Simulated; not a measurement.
# B2Ru (Pmmn): relaxation of cell and atoms with PBEsol

Aim: the relaxation of cell and atoms of B2Ru with PBEsol.

All numbers are computed with an electronic-structure code; they aren't measurements. Logs are shortened: lines on timing, memory, paths and dates and some standing lists are left out, and cuts for length are marked.

## (1) Starting point

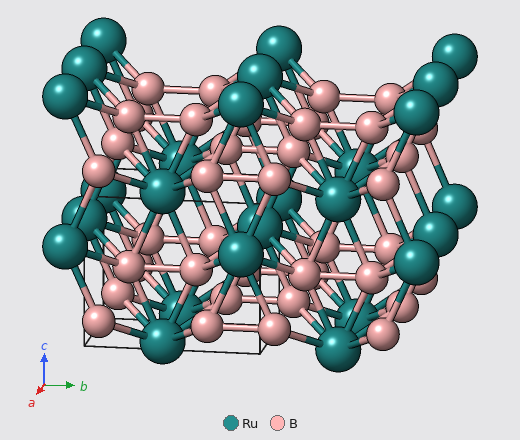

The structure, seen slightly off an axis (ruthenium teal, boron pink).

## (2) Relaxation of cell and atoms, PBEsol

input.yaml

```yaml
crystal:
  lattice:
    - [2.865, 0.0, 0.0]
    - [0.0, 4.645, 0.0]
    - [0.0, 0.0, 4.045]
  atoms:
    - { symbol: Ru, position: [0.5, 0.5, 0.1508] }
    - { symbol: Ru, position: [0.0, 0.0, 0.8492] }
    - { symbol: B, position: [0.5, 0.691, 0.639] }
    - { symbol: B, position: [0.5, 0.309, 0.639] }
    - { symbol: B, position: [0.0, 0.191, 0.361] }
    - { symbol: B, position: [0.0, 0.809, 0.361] }
hamiltonian:
  xc: pbesol
  pseudopotentials: { kind: paw }
kpoints:
  mp_grid: { grid: [9, 6, 7] }
scf:
  occupations: { method: fermi_dirac, width: 0.05 }
output:
  forces: true
  stress: true
  eigenvalues: true
relax:
  f_tol: 0.01
  max_steps: 40
  cell: { stress_tol: 0.05 }
```

Potentials or basis: built-in PAW.

On the command line:

```console
$ dft run input.yaml --threads 2 --pin off --max-ram 5632MiB --backend cpu --events-out ev --progress --plain --runs-dir out
```

Output:

```text
Warning: RAYON_NUM_THREADS=2 ignored (pool sized by the plan → 2); use --threads N
Engine: dft, aarch64-unknown-linux-gnu
Pseudopotentials: kind: paw
Pseudopotential: Ru, paw, valence charge 16, recommended cutoff 420 eV (normal), Ru.paw
Pseudopotential: B, paw, valence charge 3, recommended cutoff 420 eV (normal), B.paw
Functional definition: PBEsol
  exchange = pbesol_x
  correlation = pbesol_c
Crystal: 6 atoms, lattice volume = 53.831 Å³
Basis set: ecut = 420 eV, 1051 PW (Γ), exchange–correlation on 40×64×60 points (8 copies of the dense FFT grid, shifted against one another)
Bands: 28, of which v1, the nominal top of the filled ones, is band 22 counted from 1 (21 counted from 0)
Symmetry: 8 space group operations
Space group: Pmmn (ITA 59), of the structure as read, at distance tolerance 3.8e-5 Å
k-points: 80 of 378
Non-local potential: Ru, projectors of the file, l = 0: 3, l = 1: 2, l = 2: 2, l = 3: 1
Non-local potential: B, projectors of the file, l = 0: 2, l = 1: 2, l = 2: 1
PAW form: soft (Blöchl's): semilocal exchange-correlation on the pseudo side does not see the compensation charge
PAW frozen core: Ru, regenerated for the run's functional, and the local potential with it (the file was generated under x = pbe(κ = 0.804, μ = 0.2195149727645171), c = pbe(β = 0.06672455060314922))
PAW frozen core: B, regenerated for the run's functional, and the local potential with it (the file was generated under x = pbe(κ = 0.804, μ = 0.2195149727645171), c = pbe(β = 0.06672455060314922))
PAW one-centre angular grid: Ru, 590 points (default); XC on 64 Gauss nodes
PAW one-centre angular grid: B, 110 points (default); XC on 64 Gauss nodes
Initial density: superposition of atomic densities (neutral atoms: chi_scale 0, normalization atom), corrected by the library's trained network
Initial wavefunctions: pseudopotential atomic-orbital guess
Functional: x = pbesol(κ = 0.804, μ = 0.12345679012345678), c = pbesol(β = 0.046)
SCF iter   1: F=—  HF=-12245.575070 eV  |F-HF|=—  |Δ(HF+E_count)|=         —  Δρ=7.11e-3  dr2=1.76e-2  ethr=1.77e-3  ⟨swp⟩=6.2  Hψ=9469  notcnv=0  defer=1
preconditioner: auto → Kerker (q_TF=auto, 2.638 Å⁻¹)  [metal: Δε(μ)=0.013 eV  Ē_g=8.334 eV  σ=0.050 eV  W_gap=0.07  n_scr=14 (ndim 8)  ℏωp=26.8 eV  f_vac=0.000  D(μ)=1.45/eV (n_scr^D=10)]
SCF iter   2: F=—  HF=-12245.572135 eV  |F-HF|=—  |Δ(HF+E_count)|=   2.94e-3  Δρ=3.89e-3  dr2=6.61e-3  ethr=4.00e-5  ⟨swp⟩=1.7  Hψ=3278  notcnv=0  defer=1
SCF iter   3: F=—  HF=-12245.570352 eV  |F-HF|=—  |Δ(HF+E_count)|=   1.78e-3  Δρ=5.12e-4  dr2=1.86e-4  ethr=1.50e-5  ⟨swp⟩=2.4  Hψ=3543  notcnv=0  defer=1
SCF iter   4: F=—  HF=-12245.570309 eV  |F-HF|=—  |Δ(HF+E_count)|=   4.35e-5  Δρ=1.15e-4  dr2=4.76e-6  ethr=4.22e-7  ⟨swp⟩=2.0  Hψ=3507  notcnv=0  defer=1
SCF iter   5: F=—  HF=-12245.570386 eV  |F-HF|=—  |Δ(HF+E_count)|=   7.69e-5  Δρ=3.41e-5  dr2=6.29e-7  ethr=1.08e-8  ⟨swp⟩=2.2  Hψ=3545  notcnv=0  defer=1
SCF iter   6: F=-12245.570386 eV  HF=-12245.570386 eV  |F-HF|=2.13e-8  |Δ(HF+E_count)|=   7.51e-8  Δρ=1.04e-5  dr2=6.22e-8  ethr=2.27e-10  ⟨swp⟩=6.1  Hψ=9366  notcnv=0
SCF 1 converged in 6 iterations: F = -12245.570386 eV  dr2 = 6.22e-8
relax step   1: F+E_penalty+E_count = -12245.57038571 eV  Δ(F+E_penalty+E_count) = +0.000e0 eV  max|allowed force component| = 4.728e-1 eV/Å  Δτ_max = 0.0000 Å  P = -4.722 GPa  Ω = 53.831 Å³  (6 SCF iters, dr2 threshold 1.00e-7 eV, accepted)
Crystal: 6 atoms, lattice volume = 53.038 Å³
Basis set: ecut = 420 eV, 1047 PW (Γ), exchange–correlation on 40×64×60 points (8 copies of the dense FFT grid, shifted against one another)
Initial density: handed on by an earlier stage of this run
Initial wavefunctions: those handed on with the density
iter 1 solved again at ethr=4.35e-5 eV; its pass at ethr=3.10e-3 eV (dr2=1.91e-2 eV) is discarded
SCF iter   1: F=—  HF=-12245.600822 eV  |F-HF|=—  |Δ(HF+E_count)|=         —  Δρ=4.56e-3  dr2=1.82e-2  ethr=4.35e-5  ⟨swp⟩=1.7  Hψ=10839  notcnv=0
preconditioner: auto → Kerker (q_TF=auto, 2.645 Å⁻¹)  [metal: Δε(μ)=0.012 eV  Ē_g=8.459 eV  σ=0.050 eV  W_gap=0.06  n_scr=14 (ndim 8)  ℏωp=27.0 eV  f_vac=0.000  D(μ)=1.51/eV (n_scr^D=10)]
SCF iter   2: F=—  HF=-12245.598391 eV  |F-HF|=—  |Δ(HF+E_count)|=   2.43e-3  Δρ=2.46e-3  dr2=5.51e-3  ethr=4.14e-5  ⟨swp⟩=1.0  Hψ=2240  notcnv=0
SCF iter   3: F=—  HF=-12245.597220 eV  |F-HF|=—  |Δ(HF+E_count)|=   1.17e-3  Δρ=3.10e-4  dr2=8.16e-5  ethr=1.25e-5  ⟨swp⟩=2.4  Hψ=3338  notcnv=0
SCF iter   4: F=—  HF=-12245.597269 eV  |F-HF|=—  |Δ(HF+E_count)|=   4.96e-5  Δρ=5.84e-5  dr2=1.94e-6  ethr=1.85e-7  ⟨swp⟩=2.1  Hψ=3323  notcnv=0
iter 5 did not close the SCF: its close was put off for the readings that it lacked (scf_convergence_deferred on its scf_iter line)
[... 63 lines left out ...]
SCF iter   2: F=—  HF=-12245.606149 eV  |F-HF|=—  |Δ(HF+E_count)|=   5.91e-5  Δρ=2.15e-5  dr2=3.18e-8  ethr=3.28e-10  ⟨swp⟩=2.2  Hψ=3978  notcnv=0
SCF iter   3: F=—  HF=-12245.606149 eV  |F-HF|=—  |Δ(HF+E_count)|=   3.45e-8  Δρ=2.31e-6  dr2=7.08e-10  ethr=7.22e-11  ⟨swp⟩=2.5  Hψ=4017  notcnv=0
iter 4 did not close the SCF: its close was put off for the readings that it lacked (scf_convergence_deferred on its scf_iter line)
SCF iter   4: F=-12245.606149 eV  HF=-12245.606149 eV  |F-HF|=1.82e-12  |Δ(HF+E_count)|=  3.33e-10  Δρ=1.23e-7  dr2=3.75e-12  ethr=1.61e-12  ⟨swp⟩=2.5  Hψ=3907  notcnv=0
iter 5 did not close the SCF: its close was put off for the readings that it lacked (scf_convergence_deferred on its scf_iter line)
SCF iter   5: F=-12245.606149 eV  HF=-12245.606149 eV  |F-HF|=1.82e-12  |Δ(HF+E_count)|=    0.00e0  Δρ=3.60e-8  dr2=5.62e-13  ethr=1.00e-12  ⟨swp⟩=1.0  Hψ=2240  notcnv=0
iter 6 did not close the SCF: its close was put off for the readings that it lacked (scf_convergence_deferred on its scf_iter line)
SCF iter   6: F=-12245.606149 eV  HF=-12245.606149 eV  |F-HF|=1.82e-12  |Δ(HF+E_count)|=  1.82e-12  Δρ=5.68e-9  dr2=2.63e-14  ethr=1.00e-12  ⟨swp⟩=1.0  Hψ=2240  notcnv=0
iter 7 did not close the SCF: its close was put off for the readings that it lacked (scf_convergence_deferred on its scf_iter line)
SCF iter   7: F=-12245.606149 eV  HF=-12245.606149 eV  |F-HF|=3.64e-12  |Δ(HF+E_count)|=    0.00e0  Δρ=1.80e-9  dr2=1.64e-15  ethr=1.00e-12  ⟨swp⟩=1.0  Hψ=2240  notcnv=0
SCF iter   8: F=-12245.606149 eV  HF=-12245.606149 eV  |F-HF|=3.64e-12  |Δ(HF+E_count)|=    0.00e0  Δρ=4.46e-10  dr2=5.29e-17  ethr=1.00e-12  ⟨swp⟩=1.1  Hψ=4844  notcnv=0
SCF 7 converged in 8 iterations: F = -12245.606149 eV  dr2 = 5.29e-17
relax step   7: F+E_penalty+E_count = -12245.60614874 eV  Δ(F+E_penalty+E_count) = +8.770e-4 eV  max|allowed force component| = 4.934e-4 eV/Å  Δτ_max = 0.0000 Å  P = -0.016 GPa  Ω = 53.032 Å³  stress off target by 2.94e-2 GPa  SCF on the basis re-selected at this cell (its energy is not comparable with the rows above)  (8 SCF iters)
basis re-selected at this cell: Δ(F+E_penalty+E_count) = +8.770e-4 eV, ΔP = -0.010 GPa vs the last step (what re-selecting the basis moved, of the pressure what is left beyond the Pulay correction that the steps carried, after the strain that the cell walked since its last selection, with what the two solves' SCF thresholds leave and, on support functions, any second-order correction that the steps lacked; it is no measure of the basis error at this ecutwfc). The dense FFT grid was sized anew with the basis: this SCF ran on 20×32×27 points, the steps before it on 20×32×30, so part of this shift can come from that change (see relax.cell in the input reference). This SCF's stress stands 2.94e-2 GPa from its target on what of the cell is left free (relax.cell.stress_tol is 5.00e-2 GPa) and its largest allowed force component is 4.93e-4 eV/Å (relax.f_tol is 1.00e-2 eV/Å): within both
SCF converged after 8 iterations
Free energy (F): -12245.606149 eV
Harris-Foulkes:  -12245.606149 eV  (|F-HF|=3.64e-12)
Internal energy: -12245.594190 eV  (E = F + TS)
E sigma→0 (E₀):  -12245.600170 eV
Entropy (-TS):   -0.011958 eV (-1.993 meV/atom)
Fermi energy:    17.943884 eV
--- Per-component energies (eV) ---
  E_band       = -182.587480
  E_kinetic    = 1226.403218
  E_local      = -3378.025927  (includes V_loc(G=0)·N_el)
  E_nonlocal   = 734.343363
  E_hartree    = 1161.641138
  E_xc         = -509.841326
  E_vxc        = -633.737251  (∫ρ·V_xc dr)
  E_paw        = -7100.418829  (= ΣΔE_a)
  E_vpaw       = -454.852719  (= ΣTr[D̂ρ^β])
  E_aug_tail   = -0.000440  (compensation charges beyond the density's cutoff)
  E_ewald      = -4380.260823
  E_core_change = 0.565436  (= ΣΔE_core)
  E_smearing   = -0.011958  (= −TS)
  E_closure    = -0.000000  (closes the sum)
  Σ components = -12245.606149   (vs F -12245.606149, Δ=0.00e0)
--- Forces (eV/Å), atoms counted from 1 ---
  atom   1  Ru    -0.00000000     0.00000000     0.00049343
  atom   2  Ru     0.00000000    -0.00000000    -0.00049343
  atom   3  B     -0.00000000    -0.00035421     0.00014525
  atom   4  B      0.00000000     0.00035421     0.00014525
  atom   5  B     -0.00000000    -0.00035421    -0.00014525
  atom   6  B      0.00000000     0.00035421    -0.00014525
  max |Σ_I F_I| component: 6.94e-18 eV/Å
--- Stress (GPa, compression-positive) ---
       -0.010618       0.000000       0.000000
        0.000000      -0.008021       0.000000
        0.000000       0.000000      -0.029403
  P = ⅓ Tr σ = -0.0160 GPa (-0.160 kbar)
--- Band table (eV; the first three rows and the last of 80) ---
  k-point 0: bands = ["-55.6099", "-55.5765", "-25.9133", "-25.8718", "-25.7146", "-25.4661", "-25.4082", "-25.3395", "3.7996", "7.9415", "8.8887", "11.0059", "11.4519", "12.6001", "13.4045", "13.8696", "13.8823", "14.6125", "14.8357", "15.7222", "16.0998", "16.7203", "17.9406", "19.7524", "21.9882", "22.1384", "22.3116", "22.8681"]
  k-point 1: bands = ["-55.6098", "-55.5766", "-25.9131", "-25.8751", "-25.7133", "-25.4676", "-25.4076", "-25.3399", "3.9697", "8.1163", "8.7342", "10.7006", "11.5078", "13.0023", "13.4144", "13.5391", "13.9776", "14.3173", "14.6634", "15.8507", "16.1413", "16.5462", "18.3842", "19.4618", "21.8518", "22.0647", "22.1133", "22.5575"]
  k-point 2: bands = ["-55.6095", "-55.5768", "-25.9119", "-25.8834", "-25.7103", "-25.4709", "-25.4061", "-25.3410", "4.4236", "8.4189", "8.4499", "10.1368", "11.5788", "13.1362", "13.4117", "13.8506", "14.0066", "14.1307", "14.2867", "15.8754", "16.0920", "16.0945", "18.4490", "19.4690", "20.3548", "22.0649", "22.4878", "23.3432"]
  k-point 79: bands = ["-55.5650", "-55.5650", "-25.8670", "-25.8670", "-25.7319", "-25.7319", "-25.5161", "-25.5161", "8.1049", "8.1049", "9.2200", "9.2200", "11.2571", "11.2571", "13.5327", "13.5327", "14.1531", "14.1531", "15.1145", "15.1145", "15.3323", "15.3323", "18.6090", "18.6090", "19.4044", "19.4044", "23.8738", "23.8738"]
--- Relaxed structure (6 steps of the walk, 6 accepted, 1 SCFs on fresh bases) ---
  F+E_penalty+E_count = -12245.60614874 eV   max|allowed force component| = 4.934e-4 eV/Å   (the final SCF, on the basis selected at the relaxed cell)
  cell:  # Å, volume = 53.0317 Å³
    - [2.8498888927209096, 0.0, 0.0]
    - [0.0, 4.623164907002637, 0.0]
    - [0.0, 0.0, 4.02501859571543]
  atoms:
    - { symbol: Ru, position: [0.49999999999999994, 0.5, 0.15127113527619077] }
    - { symbol: Ru, position: [0.0, -1.225416879558428e-19, 0.8487288647238093] }
    - { symbol: B, position: [0.49999999999999994, 0.6959443094666579, 0.6373653280454927] }
    - { symbol: B, position: [0.49999999999999994, 0.30405569053334197, 0.6373653280454927] }
    - { symbol: B, position: [0.0, 0.19594430946665795, 0.36263467195450744] }
    - { symbol: B, position: [0.0, 0.804055690533342, 0.36263467195450744] }
```

It took 23 s on 2 threads of Arm Neoverse V2, shared host; peak memory 0.36 GiB.

Results:

* Free energy: -12245.6061 eV
* Relaxed volume: 8.84 Å³/atom
* Relaxed cell: a = 2.850 Å, b = 4.623 Å, c = 4.025 Å, α = 90.00°, β = 90.00°, γ = 90.00°
* Space group after relaxing: Pmmn (No. 59)
* Energy gained by relaxing: 6.0 meV/atom
* Ionic steps: 7
* Pressure after relaxing: 0.0 GPa
* Band gap on the k mesh: none (metal or under the smearing width)

The path:
```
step  energy change (eV)  largest force (eV/Å)  volume (Å³)
   1              0.0000                0.4867        53.83
   2             -0.0269                0.3023        53.04
   3             -0.0353                0.0969        52.95
   4             -0.0365                0.0469        53.03
   5             -0.0366                0.0024        53.03
   6             -0.0366                0.0007        53.03
   7             -0.0358                0.0005        53.03
```

Final structure:
```cif
data_structure
_symmetry_space_group_name_H-M 'P 1'
_symmetry_Int_Tables_number 1
_cell_length_a 2.8499
_cell_length_b 4.6232
_cell_length_c 4.0250
_cell_angle_alpha 90.000
_cell_angle_beta 90.000
_cell_angle_gamma 90.000
_cell_volume 53.03
loop_
_atom_site_label
_atom_site_type_symbol
_atom_site_fract_x
_atom_site_fract_y
_atom_site_fract_z
_atom_site_occupancy
Ru1 Ru 0.50000 0.50000 0.15127 1
Ru2 Ru 0.00000 0.00000 0.84873 1
B1 B 0.50000 0.69594 0.63737 1
B2 B 0.50000 0.30406 0.63737 1
B3 B 0.00000 0.19594 0.36263 1
B4 B 0.00000 0.80406 0.36263 1
```

Levels at points of the mesh, in eV from the Fermi level:
| k point | band 18 | band 19 | band 20 | band 21 | band 22 | band 23 | band 24 | band 25 | band 26 | band 27 |
| --- | --- | --- | --- | --- | --- | --- | --- | --- | --- | --- |
| (0.00, 0.00, 0.00) | -3.33 | -3.11 | -2.22 | -1.84 | -1.22 | 0.00 | 1.81 | 4.04 | 4.19 | 4.37 |
| (0.00, -0.50, 0.00) | -3.51 | -3.00 | -3.00 | -2.31 | -2.31 | 2.28 | 2.28 | 2.56 | 2.56 | 4.78 |

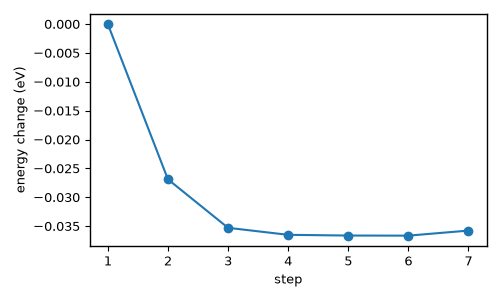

Energy along the run.

Caveat: the plane-wave basis is chosen anew once the cell has moved, so the energies of steps on either side of that aren't comparable. Zero-point motion and thermal expansion aren't in these numbers.
